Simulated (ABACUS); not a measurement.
Run report: SnSe, geometry relaxation (part 2 of 2)

The same run, continued: SnSe (2 atoms in the cell); Kohn-Sham DFT of a periodic cell, PBE, SPMS ONCV 1.0 PBE, no spin polarisation (ABACUS 3.10.1); cutoff 1360.57 eV, 7×7×7 k-mesh, fermi-dirac of 0.05 eV. The structure derives from an entry of the Crystallography Open Database. The settings are looser than a standard set-up, so the numbers are not reference values.

Geometry of the input (Å; fractional positions):
```
0.0000  3.0100  3.0100
3.0100  0.0000  3.0100
3.0100  3.0100  0.0000
Sn 0.0000  0.0000  0.0000
Se 0.5000  0.5000  0.5000
```

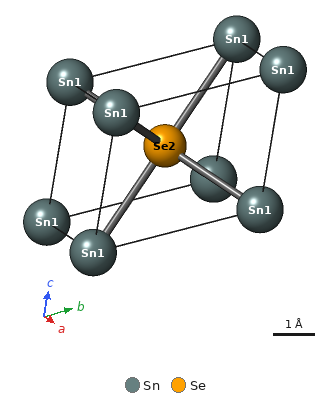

*The geometry at step 1 of the log (ball-and-stick view of the cell of the calculation, seen slightly off an axis; atoms are numbered from 1 in the order of the input).*

### What the program printed, continued
```
----------------------------------------------------------

 LCAO ALGORITHM --------------- ION=   1  ELEC=   6--------------------------------

 Density error is 8.240420493e-06
----------------------------------------------------------
     Energy           Rydberg                 eV
----------------------------------------------------------
 E_KohnSham     -370.7740869058      -5044.6402526659
 E_Harris       -370.7744064350      -5044.6446000837
 E_Fermi        0.8067553976         10.9764702997
----------------------------------------------------------

 LCAO ALGORITHM --------------- ION=   1  ELEC=   7--------------------------------

 Density error is 6.25478065505e-07
----------------------------------------------------------
     Energy           Rydberg                 eV
----------------------------------------------------------
 E_KohnSham     -370.7740869064      -5044.6402526739
 E_Harris       -370.7741174890      -5044.6406687715
 E_Fermi        0.8067544911         10.9764579659
----------------------------------------------------------

 LCAO ALGORITHM --------------- ION=   1  ELEC=   8--------------------------------

 Density error is 9.95023498607e-08
----------------------------------------------------------
     Energy           Rydberg                 eV
----------------------------------------------------------
 E_KohnSham     -370.7740869063      -5044.6402526730
 E_KS(sigma->0) -370.7740825361      -5044.6401932131
 E_Harris       -370.7740805689      -5044.6401664475
 E_band         -31.5622090427       -429.4258844477
 E_one_elec     -156.8856639412      -2134.5389641131
 E_Hartree      89.6966993785        1220.3862033402
 E_xc           -78.5038950857       -1068.1002883597
 E_Ewald        -225.0812185175      -3062.3870846205
 E_entropy(-TS) -0.0000087404        -0.0001189199
 E_descf        0.0000000000         0.0000000000
 E_exx          0.0000000000         0.0000000000
 E_Fermi        0.8067542632         10.9764548653
----------------------------------------------------------

 charge density convergence is achieved
 final etot is -5044.6402527 eV
 EFERMI = 10.976454865 eV

 STATE ENERGY(eV) AND OCCUPATIONS    NSPIN == 1
[... levels at 20 further k points ...]

 correction force for each atom along direction 1 is 6.54014e-15
 correction force for each atom along direction 2 is -1.52459e-14
 correction force for each atom along direction 3 is -5.56888e-14
------------------------------------------------------------------------------------------
 TOTAL-FORCE (eV/Angstrom)
------------------------------------------------------------------------------------------
                       Sn1         0.0000000000         0.0000000000         0.0000000000
                       Se1         0.0000000000         0.0000000000         0.0000000000
------------------------------------------------------------------------------------------

----------------------------------------------------------------
 TOTAL-STRESS (KBAR)
----------------------------------------------------------------
        55.9487079636         0.0000000000         0.0000000000
         0.0000000000        55.9487079636         0.0000000000
         0.0000000000         0.0000000000        55.9487079636
----------------------------------------------------------------
 TOTAL-PRESSURE: 55.948708 KBAR

 Largest gradient in force is 0.000000 eV/A.
 Threshold is 0.020000 eV/A.

 Largest gradient in stress is 55.948708 kbar.
 Threshold is 0.500000 kbar.

 Relaxation is not converged yet!
DIRECT COORDINATES
    atom                   x                   y                   z     mag                  vx                  vy                  vz
taud_Sn1            0.0000000000        0.0000000000        0.0000000000  0.0000        0.0000000000        0.0000000000        0.0000000000
taud_Se1            0.5000000000        0.5000000000        0.5000000000  0.0000        0.0000000000        0.0000000000        0.0000000000

                          Volume (Bohr^3) = 423.186594
                             Volume (A^3) = 62.709708

 Lattice vectors: (Cartesian coordinate: in unit of a_0)
            -0.000000           +3.153323           +3.153323
            +3.153323           -0.000000           +3.153323
            +3.153323           +3.153323           +0.000000
 Reciprocal vectors: (Cartesian coordinate: in unit of 2 pi/a_0)
            -0.158563           +0.158563           +0.158563
            +0.158563           -0.158563           +0.158563
            +0.158563           +0.158563           -0.158563

 -------------------------------------------
 STEP OF RELAXATION : 2
 -------------------------------------------

[... set-up of the moved cell ...]

 LCAO ALGORITHM --------------- ION=   2  ELEC=   1--------------------------------

 Density error is 0.007073326223
----------------------------------------------------------
     Energy           Rydberg                 eV
----------------------------------------------------------
 E_KohnSham     -370.7776514179      -5044.6887503414
 E_Harris       -370.5785086069      -5041.9792733953
 E_Fermi        0.6424517420         8.7410043813
----------------------------------------------------------

[... 5 further cycles ...]
 LCAO ALGORITHM --------------- ION=   2  ELEC=   7--------------------------------

 Density error is 0.000000024703
----------------------------------------------------------
     Energy           Rydberg                 eV
----------------------------------------------------------
 E_KohnSham     -370.7785681851      -5044.7012235983
 E_KS(sigma->0) -370.7785665343      -5044.7012011381
 E_Harris       -370.7785679897      -5044.7012209399
 E_band         -35.6557338919       -485.1211473019
 E_one_elec     -173.3619126265      -2358.7098278979
 E_Hartree      95.7864876853        1303.2420239272
 E_xc           -78.3521701283       -1066.0359644098
 E_Ewald        -214.8509698141      -2923.1974102974
 E_entropy(-TS) -0.0000033016        -0.0000449205
 E_descf        0.0000000000         0.0000000000
 E_exx          0.0000000000         0.0000000000
 E_Fermi        0.6413481966         8.7259898757
----------------------------------------------------------

 charge density convergence is achieved
 final etot is -5044.70122359832 eV
 EFERMI = 8.72598987566 eV

 STATE ENERGY(eV) AND OCCUPATIONS    NSPIN == 1
[... levels at 20 further k points ...]

 correction force for each atom along direction 1 is -0.000000
 correction force for each atom along direction 2 is -0.000000
 correction force for each atom along direction 3 is 0.000000
------------------------------------------------------------------------------------------
 TOTAL-FORCE (eV/Angstrom)
------------------------------------------------------------------------------------------
                       Sn1         0.0000000000         0.0000000000         0.0000000000
                       Se1         0.0000000000         0.0000000000         0.0000000000
------------------------------------------------------------------------------------------

----------------------------------------------------------------
 TOTAL-STRESS (KBAR)
----------------------------------------------------------------
       -22.5043025141         0.0000000000         0.0000000000
        -0.0000000000       -22.5043025141         0.0000000000
        -0.0000000000         0.0000000000       -22.5043025141
----------------------------------------------------------------
 TOTAL-PRESSURE: -22.504303 KBAR

 Largest gradient in force is 0.000000 eV/A.
 Threshold is 0.020000 eV/A.

 Largest gradient in stress is 22.504303 kbar.
 Threshold is 0.500000 kbar.

 Relaxation is not converged yet!
DIRECT COORDINATES
    atom                   x                   y                   z     mag                  vx                  vy                  vz
taud_Sn1            0.0000000000        0.0000000000        0.0000000000  0.0000        0.0000000000        0.0000000000        0.0000000000
taud_Se1            0.5000000000        0.5000000000        0.5000000000  0.0000        0.0000000000        0.0000000000        0.0000000000

                          Volume (Bohr^3) = 402.843084
                             Volume (A^3) = 59.695115

 Lattice vectors: (Cartesian coordinate: in unit of a_0)
            -0.000000           +3.101962           +3.101962
            +3.101962           -0.000000           +3.101962
            +3.101962           +3.101962           +0.000000
 Reciprocal vectors: (Cartesian coordinate: in unit of 2 pi/a_0)
            -0.161188           +0.161188           +0.161188
            +0.161188           -0.161188           +0.161188
            +0.161188           +0.161188           -0.161188

 -------------------------------------------
 STEP OF RELAXATION : 3
 -------------------------------------------

[... set-up of the moved cell ...]

 LCAO ALGORITHM --------------- ION=   3  ELEC=   1--------------------------------

 Density error is 0.009531769934
----------------------------------------------------------
     Energy           Rydberg                 eV
----------------------------------------------------------
 E_KohnSham     -370.7784855456      -5044.7000992308
 E_Harris       -371.0531676861      -5048.4373414809
 E_Fermi        0.6953689345         9.4609797209
----------------------------------------------------------

[... 5 further cycles ...]
 LCAO ALGORITHM --------------- ION=   3  ELEC=   7--------------------------------

 Density error is 0.000000034017
----------------------------------------------------------
     Energy           Rydberg                 eV
----------------------------------------------------------
 E_KohnSham     -370.7801906739      -5044.7232986919
 E_KS(sigma->0) -370.7801887264      -5044.7232721939
 E_Harris       -370.7801903916      -5044.7232948505
 E_band         -34.2721306368       -466.2962592615
 E_one_elec     -167.6011625843      -2280.3308025712
 E_Hartree      93.6312779175        1273.9188906991
 E_xc           -78.4019135303       -1066.7127581152
 E_Ewald        -218.4083885816      -2971.5985757086
 E_entropy(-TS) -0.0000038951        -0.0000529960
 E_descf        0.0000000000         0.0000000000
 E_exx          0.0000000000         0.0000000000
 E_Fermi        0.6967521945         9.4797999389
----------------------------------------------------------

 charge density convergence is achieved
 final etot is -5044.72329869190 eV
 EFERMI = 9.47979993892 eV

 STATE ENERGY(eV) AND OCCUPATIONS    NSPIN == 1
 1/20 kpoint (Cartesian) = 0.00000 0.00000 0.00000 (1544 pws)
       1     -37.866431       0.005831
       2     -37.866431       0.005831
       3     -37.858273       0.005831
       4     -37.858273       0.005831
       5     -37.858273       0.005831
       6     -12.633837       0.005831
       7     -12.633837       0.005831
       8     -12.633837       0.005831
       9     -12.632365       0.005831
      10     -12.632365       0.005831
      11      -4.085303       0.005831
      12       3.706871       0.005831
      13       7.249508       0.005831
      14       7.249508       0.005831
      15       7.249508       0.005831
      16      13.125515       0.000000
      17      13.125515       0.000000
      18      13.125515       0.000000

 2/20 kpoint (Cartesian) = 0.02303 0.02303 0.02303 (1553 pws)
       1     -37.866443       0.046647
       2     -37.866443       0.046647
       3     -37.858272       0.046647
       4     -37.858266       0.046647
       5     -37.858266       0.046647
       6     -12.633945       0.046647
       7     -12.633945       0.046647
       8     -12.633521       0.046647
       9     -12.631870       0.046647
      10     -12.631870       0.046647
      11      -3.962471       0.046647
      12       3.195077       0.046647
      13       7.293586       0.046647
      14       7.293586       0.046647
      15       7.649485       0.046647
      16      12.336152       0.000000
      17      12.576332       0.000000
      18      12.576332       0.000000

 3/20 kpoint (Cartesian) = 0.04605 0.04605 0.04605 (1548 pws)
       1     -37.866464       0.046647
       2     -37.866464       0.046647
       3     -37.858267       0.046647
       4     -37.858249       0.046647
       5     -37.858249       0.046647
       6     -12.636416       0.046647
       7     -12.636416       0.046647
       8     -12.632820       0.046647
       9     -12.628468       0.046647
      10     -12.628468       0.046647
      11      -3.645129       0.046647
      12       2.216787       0.046647
      13       7.425254       0.046647
      14       7.425254       0.046647
      15       8.387395       0.046647
      16      10.973290       0.000000
      17      11.471068       0.000000
      18      11.471068       0.000000

 4/20 kpoint (Cartesian) = 0.06908 0.06908 0.06908 (1557 pws)
       1     -37.866477       0.046647
       2     -37.866477       0.046647
       3     -37.858261       0.046647
       4     -37.858235       0.046647
       5     -37.858235       0.046647
       6     -12.638449       0.046647
       7     -12.638449       0.046647
       8     -12.632275       0.046647
       9     -12.625638       0.046647
      10     -12.625638       0.046647
      11      -3.332521       0.046647
      12       1.484003       0.046647
      13       7.582501       0.046647
      14       7.582501       0.046647
      15       9.078199       0.046632
      16       9.936706       0.000005
      17      10.656977       0.000000
      18      10.656977       0.000000

 5/20 kpoint (Cartesian) = 0.00000 0.00000 0.04605 (1543 pws)
       1     -37.866462       0.034985
       2     -37.866424       0.034985
       3     -37.858277       0.034985
       4     -37.858260       0.034985
       5     -37.858260       0.034985
       6     -12.635241       0.034985
       7     -12.634602       0.034985
       8     -12.631764       0.034985
       9     -12.631764       0.034985
      10     -12.631433       0.034985
      11      -3.920510       0.034985
      12       3.157890       0.034985
      13       6.958409       0.034985
      14       6.958409       0.034985
      15       8.258050       0.034985
      16      11.113177       0.000000
      17      13.175192       0.000000
      18      13.175192       0.000000

 6/20 kpoint (Cartesian) = 0.02303 0.06908 0.02303 (1548 pws)
       1     -37.866481       0.139942
       2     -37.866430       0.139942
       3     -37.858275       0.139942
       4     -37.858245       0.139942
       5     -37.858243       0.139942
       6     -12.638198       0.139942
       7     -12.634314       0.139942
       8     -12.633005       0.139942
       9     -12.629453       0.139942
      10     -12.627882       0.139942
      11      -3.666090       0.139942
      12       2.526378       0.139942
      13       6.807813       0.139942
      14       6.887829       0.139942
      15       8.367910       0.139942
      16      10.489351       0.000000
      17      12.715829       0.000000
      18      12.774923       0.000000

[... levels at 14 further k points ...]

 correction force for each atom along direction 1 is 0.000000
 correction force for each atom along direction 2 is -0.000000
 correction force for each atom along direction 3 is 0.000000
------------------------------------------------------------------------------------------
 TOTAL-FORCE (eV/Angstrom)
------------------------------------------------------------------------------------------
                       Sn1         0.0000000000         0.0000000000         0.0000000000
                       Se1         0.0000000000         0.0000000000         0.0000000000
------------------------------------------------------------------------------------------

----------------------------------------------------------------
 TOTAL-STRESS (KBAR)
----------------------------------------------------------------
         0.0563619938         0.0000000000         0.0000000000
         0.0000000000         0.0563619938         0.0000000000
        -0.0000000000         0.0000000000         0.0563619938
----------------------------------------------------------------
 TOTAL-PRESSURE: 0.056362 KBAR

 Largest gradient in force is 0.000000 eV/A.
 Threshold is 0.020000 eV/A.

 Largest gradient in stress is 0.056362 kbar.
 Threshold is 0.500000 kbar.

 Relaxation is converged!

 --------------------------------------------
 !FINAL_ETOT_IS -5044.7232986919007089 eV
 --------------------------------------------
```

### File mulliken.txt
```
 2
CALCULATE THE MULLIkEN ANALYSIS FOR EACH ATOM
 Total charge:	30
Decomposed Mulliken populations
0                             Zeta of Sn              Spin 1
s                                      0              1.9461
SUM OVER M+Zeta                                       1.9461

pz                                     0              0.6138
px                                     0              0.6828
py                                     0              0.4118
SUM OVER M                                            1.7084
SUM OVER M+Zeta                                       1.7084

dz^2                                   0              1.9998
dxz                                    0              2.0000
dyz                                    0              2.0000
dx^2-y^2                               0              1.9998
dxy                                    0              2.0000
SUM OVER M                                            9.9996
SUM OVER M+Zeta                                       9.9996

SUM OVER M+Zeta+L                                    13.6540

Total Charge on atom:                 Sn             13.6540


1                             Zeta of Se              Spin 1
s                                      0              1.9386
SUM OVER M+Zeta                                       1.9386

pz                                     0              1.4332
px                                     0              1.3356
py                                     0              1.6387
SUM OVER M                                            4.4075
SUM OVER M+Zeta                                       4.4075

dz^2                                   0              2.0000
dxz                                    0              2.0000
dyz                                    0              2.0000
dx^2-y^2                               0              2.0000
dxy                                    0              2.0000
SUM OVER M                                            9.9999
SUM OVER M+Zeta                                       9.9999

SUM OVER M+Zeta+L                                    16.3460

Total Charge on atom:                 Se             16.3460
```

### Trajectory as extended XYZ (Å, eV, eV/Å), 3 frames, from step=0 to step=2
```
2
Lattice="0.0000 3.0100 3.0100 3.0100 0.0000 3.0100 3.0100 3.0100 0.0000" Properties=species:S:1:pos:R:3:forces:R:3 step=0 energy=-5044.64025 pressure_GPa=5.59
Sn    0.0000    0.0000    0.0000    0.0000   0.0000   0.0000
Se    3.0100    3.0100    3.0100    0.0000   0.0000   0.0000
2
Lattice="-0.0000 3.1533 3.1533 3.1533 -0.0000 3.1533 3.1533 3.1533 0.0000" Properties=species:S:1:pos:R:3:forces:R:3 step=1 energy=-5044.70122 pressure_GPa=-2.25
Sn    0.0000    0.0000    0.0000    0.0000   0.0000   0.0000
Se    3.1533    3.1533    3.1533    0.0000   0.0000   0.0000
2
Lattice="-0.0000 3.1020 3.1020 3.1020 -0.0000 3.1020 3.1020 3.1020 0.0000" Properties=species:S:1:pos:R:3:forces:R:3 step=2 energy=-5044.72330 pressure_GPa=0.01
Sn    0.0000    0.0000    0.0000    0.0000   0.0000   0.0000
Se    3.1020    3.1020    3.1020    0.0000   0.0000   0.0000
```

### Summary

- outcome: converged
- space group (tolerance 0.01 Å): Fm-3m (225)
- electrons treated: 30
- free energy: −5044.7233 eV
- Fermi energy: 9.480 eV
- pressure: 0.01 GPa
- final volume: 59.70 Å³
- largest force (length of the vector) at the end: under 0.001 eV/Å
- final cell: a = 4.387 Å, b = 4.387 Å, c = 4.387 Å, α = 60.00°, β = 60.00°, γ = 60.00°
- hardware: 4 threads of Intel Xeon (Sapphire Rapids), 16 GiB of memory available, shared host

### Remarks

The settings depart from the standard set-up of this series, which can bear on the numbers. Points of doubt noted for this run: home made orbitals.
